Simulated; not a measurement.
A series of calculations on Zn$_{12}$S$_{11}$F and related structures

### Relaxation

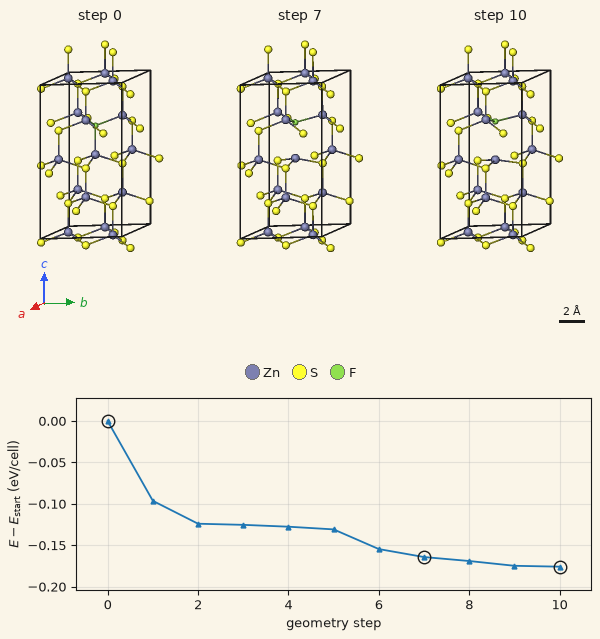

Frames of a relaxation of a defect cell of composition Zn₁₂S₁₁F (cell charge +1), marked on the history of the run. Style: ball-and-stick. Shown: the cell of the calculation (origin shifted), slightly off an axis.

Theory: DFT, PBE, plane-wave PAW, default files, scalar-relativistic. (plane-wave cutoff 420 eV; k-point mesh 3 × 3 × 2; occupations fermi dirac; smearing width 0.01 eV; no spin polarisation; atoms relaxed in a fixed cell; force threshold 0.03 eV/Å; at most 40 steps)

### Describe the path.

Over 10 geometry steps the energy falls by 0.176 eV per cell of the calculation. Largest force component: 0.51 eV/Å at the start, 0.016 eV/Å at the end. A Zn atom moves most: 0.42 Å along −c. By element the largest moves are Zn 0.42 Å, F 0.35 Å, S 0.03 Å. The cell stays as it was. Near-neighbour distances that change, for instance: F–Zn 2.348 → 3.118 Å, F–Zn 2.342 → 2.248 Å, S–Zn 2.342 → 2.262 Å, S–Zn 2.347 → 2.294 Å. Among the angles between lasting bonds that change: Zn–S–Zn 109.5° → 98.9°, S–Zn–S 109.4° → 117.5°, Zn–S–Zn 109.4° → 113.8°. From step 0 to 7: a Zn atom moves most (0.30 Å), energy −0.164 eV per cell of the calculation. From step 7 to 10: a Zn atom moves most (0.12 Å), energy −11.6 meV per cell of the calculation.

```csv
step,"E − E(0), meV/atom","largest force component, eV/Å"
0,0.00,0.5112
1,-4.01,0.2636
2,-5.16,0.0484
3,-5.22,0.0475
4,-5.31,0.0676
5,-5.45,0.0839
6,-6.44,0.1237
7,-6.84,0.1084
8,-7.04,0.1007
9,-7.28,0.0410
10,-7.32,0.0160
```

Limits of the set-up: the periodic images lie only 6.6 Å apart, so the values are limited by the cell's size; the cell is charged, on a uniform background, and energies carry no finite-size correction.

### Relaxation

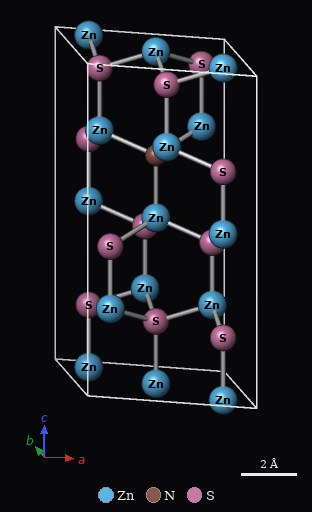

This is the input geometry for a relaxation of a defect cell of composition Zn$_{12}$S$_{11}$N (cell charge −1). The picture is a ball-and-stick view of the cell of the calculation (origin shifted), seen slightly off an axis.

Theory: DFT, PBE, plane-wave PAW, default files, scalar-relativistic.

Input file:
```yaml
crystal:
  lattice:
    - [5.73405, 3.310555311, 0.0]
    - [-5.73405, 3.310555311, 0.0]
    - [0.0, 0.0, 12.52]
  atoms:
    - { symbol: Zn, position: [0.0, 0.0, 0.0] }
    - { symbol: Zn, position: [0.3333333333, 0.6666666667, 0.0] }
    - { symbol: Zn, position: [0.6666666667, 0.3333333333, 0.0] }
    - { symbol: Zn, position: [0.0, 0.0, 0.5] }
    - { symbol: Zn, position: [0.3333333333, 0.6666666667, 0.5] }
    - { symbol: Zn, position: [0.6666666667, 0.3333333333, 0.5] }
    - { symbol: Zn, position: [0.3333333333, 0.3333333334, 0.25] }
    - { symbol: Zn, position: [0.6666666667, 0.0, 0.25] }
    - { symbol: Zn, position: [0.0, 0.6666666667, 0.25] }
    - { symbol: Zn, position: [0.3333333333, 1.0, 0.75] }
    - { symbol: Zn, position: [0.6666666667, 0.6666666666, 0.75] }
    - { symbol: Zn, position: [0.0, 0.3333333333, 0.75] }
    - { symbol: "N", position: [0.0, 0.0, 0.1875] }
    - { symbol: S, position: [0.3333333333, 0.6666666667, 0.1875] }
    - { symbol: S, position: [0.6666666667, 0.3333333333, 0.1875] }
    - { symbol: S, position: [0.0, 0.0, 0.6875] }
    - { symbol: S, position: [0.3333333333, 0.6666666667, 0.6875] }
    - { symbol: S, position: [0.6666666667, 0.3333333333, 0.6875] }
    - { symbol: S, position: [0.3333333333, 0.3333333334, 0.4375] }
    - { symbol: S, position: [0.6666666667, 0.0, 0.4375] }
    - { symbol: S, position: [0.0, 0.6666666667, 0.4375] }
    - { symbol: S, position: [0.3333333333, 1.0, 0.9375] }
    - { symbol: S, position: [0.6666666667, 0.6666666666, 0.9375] }
    - { symbol: S, position: [0.0, 0.3333333333, 0.9375] }
total_charge: -1
kpoints:
  mp_grid: { grid: [3, 3, 2] }
scf:
  occupations: { method: fermi_dirac, width: 0.01 }
hamiltonian:
  xc: pbe
  pseudopotentials: { kind: paw }
output:
  forces: true
  stress: true
  populations: true
  efg:
    quadrupole_moments_barn: { Zn: 0.122, "N": 0.02044, S: -0.0694 }
    contact_densities: true
  write_density: true
  write_potential: true
  elf: true
  volumetric_format: npy
relax:
  f_tol: 0.03
  max_steps: 40
```

Command:
```bash
dft run input.yaml --threads 1 --pin off --max-ram 3072MiB --backend cpu --events-out ev --progress --plain --runs-dir out
```

### What does the optimiser find from here?

The energy falls by 2.194 eV per cell of the calculation in 4 geometry steps. The largest force component goes from 2.6 to 0.027 eV/Å. The atom that moves furthest is Zn1 (0.38 Å along +c). By element the largest moves are Zn 0.38 Å, S 0.07 Å. N stays in place. The cell doesn't change. Among the contacts that change: Zn1–N13 2.348 → 1.969 Å, Zn7–N13 2.342 → 1.984 Å, Zn7–S19 2.347 → 2.478 Å, Zn7–S14 2.342 → 2.450 Å. Among the angles between lasting bonds that change: S14–Zn8–S20 109.5° → 99.3°, N13–Zn8–S14 109.4° → 118.8°, S22–Zn1–S23 109.4° → 101.0°. Cost: 2.2 min on 1 thread of Intel(R) Xeon(R) 6975P-C (Granite Rapids) (shared host), peak memory 0.99 GiB.

History of the run:

| step | E − E(0), meV/atom | largest force component, eV/Å |
| --- | --- | --- |
| 0 | 0.00 | 2.5618 |
| 1 | -59.60 | 1.8075 |
| 2 | -90.54 | 0.3626 |
| 3 | -91.26 | 0.0847 |
| 4 | -91.40 | 0.0265 |

The end point in the same view:

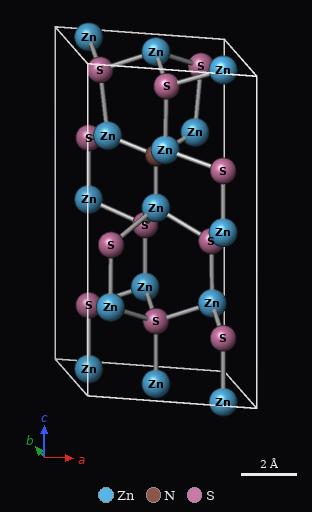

Limits of the set-up: the periodic images lie only 6.6 Å apart, so the values are limited by the cell's size; the cell is charged, on a uniform background, and energies carry no finite-size correction.

### Defect

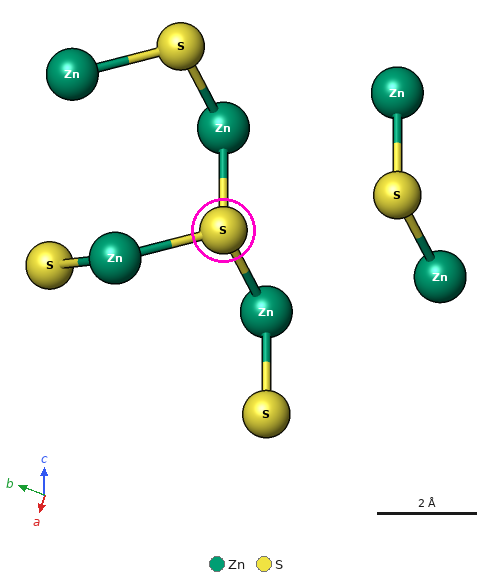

Perfect ZnS. Style: ball-and-stick. Shown: the atoms within 4.6 Å of one point, in a slice 3.4 Å thick across the line of sight, from a free direction.

Theory: DFT, PBE, plane-wave PAW, default files, scalar-relativistic. Set-up: plane-wave cutoff 420 eV; k-point mesh 3 × 3 × 2; occupations fermi dirac; smearing width 0.01 eV; no spin polarisation. A uniform background neutralises the charged cell. The axes drawn are those of the host's conventional cell.

A sulfur atom is replaced by nitrogen at the ringed place, in charge state −1. The supercell has 24 sites, and the atoms are relaxed at the host's cell.

How do the neighbours respond?

Answer. In the host the S atom has 4 Zn at 2.34 to 2.35 Å; the N atom ends with 4 Zn at 1.97 to 1.98 Å. Of the host's atoms, a zinc atom moves furthest from its site, by 0.37 Å. Relaxing the atoms from the host's sites lowers the energy by 2.19 eV.

The relaxed defect, seen from the same direction:

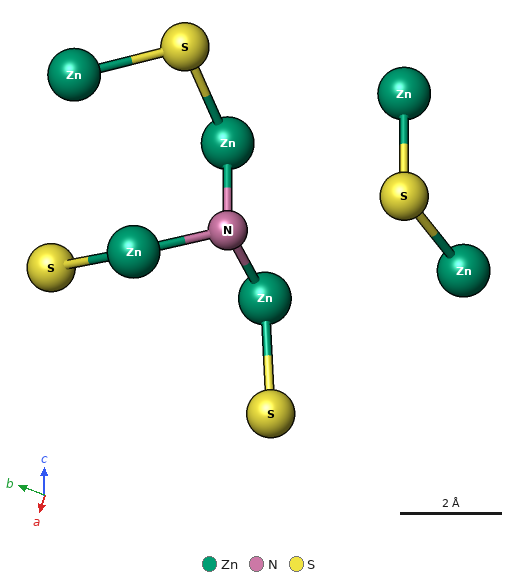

Limits of the set-up: the periodic images lie only 6.6 Å apart, so the values are limited by the cell's size; the cell is charged, on a uniform background, and energies carry no finite-size correction.

### Defect

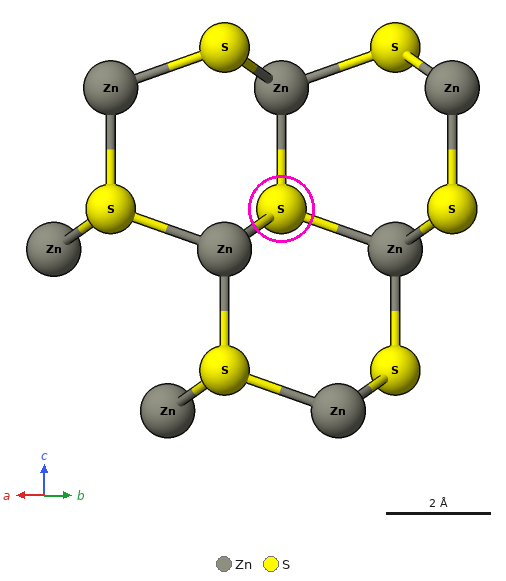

Perfect ZnS. The picture is a ball-and-stick view of the atoms within 5.4 Å of one point, in a slice 5.0 Å thick across the line of sight, seen along [110].

Computed with DFT, PBE, plane-wave PAW, default files, scalar-relativistic. Settings: plane-wave cutoff 420 eV; k-point mesh 3 × 3 × 2; occupations fermi dirac; smearing width 0.01 eV; no spin polarisation. The axes drawn are those of the host's conventional cell.

A sulfur atom is replaced by tellurium at the ringed place, in charge state 0. The supercell has 32 sites, and the atoms are relaxed at the host's cell.

How do the neighbours respond?

Answer. In the host the S atom has 4 Zn at 2.34 to 2.35 Å; the Te atom ends with 4 Zn at 2.53 to 2.56 Å. Of the host's atoms, a zinc atom moves furthest from its site, by 0.23 Å. Relaxing the atoms from the host's sites lowers the energy by 0.85 eV.

The relaxed defect, seen from the same direction:

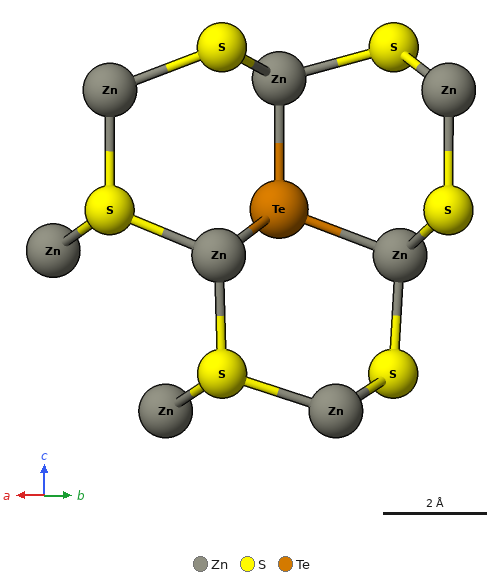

Limits of the set-up: the periodic images lie only 7.6 Å apart, so the values are limited by the cell's size.
